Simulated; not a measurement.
Input

```
crystal:
  lattice:
    - [2.9764078218, 0.0, 0.0]
    - [0.0, 4.2092763087, 0.0]
    - [0.0, 0.0, 26.193914463]
  atoms:
    - { symbol: Al, position: [0.0, 0.5, 0.324502854] }
    - { symbol: Ru, position: [0.5, 0.0, 0.324502854] }
    - { symbol: Al, position: [0.0, 0.0, 0.4048512172] }
    - { symbol: Ru, position: [0.5, 0.5, 0.4048512172] }
    - { symbol: Al, position: [0.0, 0.5, 0.4843962764] }
    - { symbol: Ru, position: [0.5, 0.0, 0.4842332501] }
    - { symbol: Al, position: [0.0, 0.0, 0.5646073852] }
    - { symbol: Ru, position: [0.5, 0.5, 0.5639022307] }
    - { symbol: O, position: [0.0, 0.0, 0.6363797812] }
    - { symbol: H, position: [0.0877451846, -0.071977443, 0.6699753707] }
basis:
  ecutwfc: 420
kpoints:
  mp_grid: { grid: [10, 7, 1] }
hamiltonian:
  xc: pbesol
scf:
  occupations: { method: gaussian, width: 0.1 }
output:
  forces: true
  eigenvalues: true
  write_density: true
  write_potential: true
  elf: true
  volumetric_format: npy
relax:
  adjacent_minimum: "off"
  f_tol: 0.03
  max_steps: 70
  constraints: [{ sites: [0, 1, 2, 3] }]
efield:
  axis: 3
  dipole_correction: true
  ramp_width: 0.04
```

Run with:

```sh
dft run input.yaml --threads 2 --pin off --max-ram 5120MiB --backend cpu --events-out ev --progress --plain --runs-dir out
```

The fields are those of the run's last geometry, not of the input's.

Computed without spin polarisation.

Computed with DFT PBEsol, scalar-relativistic, plane waves, PAW.

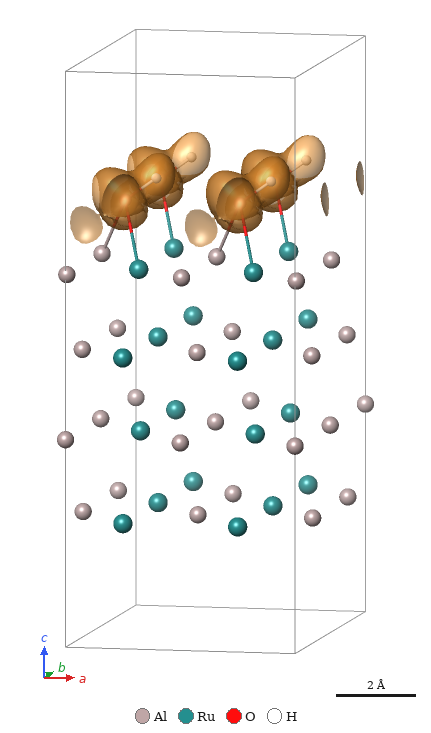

Al4HRu4O (slab). Isosurface of the ELF at 0.75 (orange), seen slightly off an axis. Core shells and regions of very low density are left out. Sticks mark near contacts.

In a PAW calculation such maps are meaningful between the atoms, not at the nuclei.

Where are the electrons localised?

The surface consists of one joined region spread over several atoms (H, O), in which their bonds and any lone pairs are merged, counted in one cell of 10 atoms. Counts are for one cell; the picture repeats the cell along the surface.

Values along the shortest contacts:
O–H (0.98 Å): the ELF climbs to about 1 towards the hydrogen, as it does in any bond to H (a covalent bond by its length). Al–O (1.87 Å): the ELF peaks at about 0.85 in the valence shell of O, 0.7 Å from its nucleus, and is about 0.75 at the midpoint.

Does the calculation make it a metal, or give it a gap?

It has no gap at the Fermi level in this calculation.

Time and hardware: the PBEsol relaxation behind this (10 atoms in its input) needed 4.5 min (wall time) on 2 threads of Intel Xeon 6975P-C (Granite Rapids), with a peak memory of 0.88 GiB. The host was shared, and the program was a development build.
